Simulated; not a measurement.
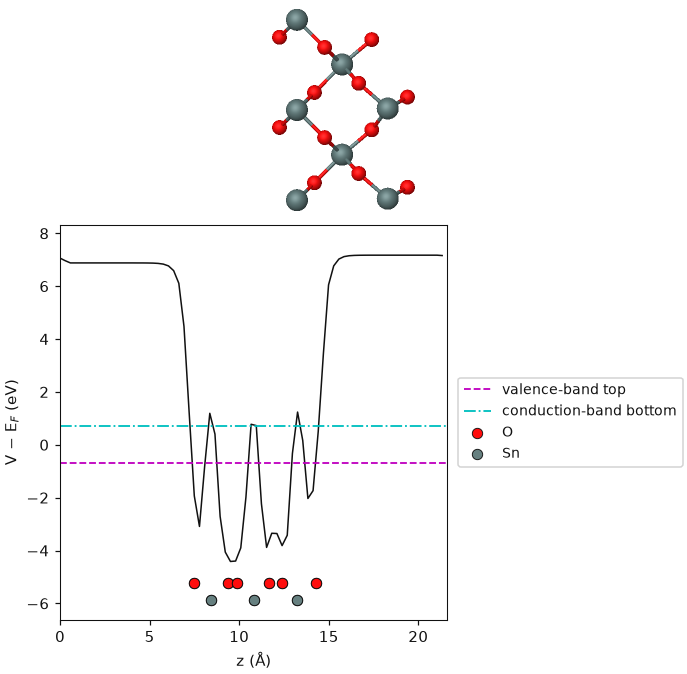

Plane-averaged electrostatic potential energy of an electron across the slab; circles at the bottom mark the heights of the atoms (positions after relaxation). The structure is drawn too. System: a (100) slab cut from SnO$_{2}$ (P4_2/mnm), ended by O planes, 18 atoms in the cell, upper atoms moved at random (sigma 0.25 A), then relaxed. Computed with an electronic-structure code: DFT PBEsol, scalar-relativistic, plane waves, PAW, no spin polarisation, 4×6×1 k mesh, 420 eV cutoff.

From the vacuum level at the right face the ionisation potential is 7.87 eV and the electron affinity 6.48 eV; at the left face they are 7.58 and 6.18 eV. The slab's gap, their difference before rounding, is 1.39 eV. The vacuum levels differ by 0.29 eV, so the slab carries a dipole along its normal. Atoms held fixed in the relaxation can make the faces differ, or add to their difference. The outermost atoms are 6.8 Å apart, which leaves 14.8 Å of vacuum in a cell 21.6 Å high.

Cost: the PBEsol relaxation behind this (18 atoms in its input) took 4.4 min of wall time on 4 threads of AMD EPYC 7R43 (Zen 3), with a peak memory of 1.9 GiB. The host was shared, so the time is rough. The program was a development build.
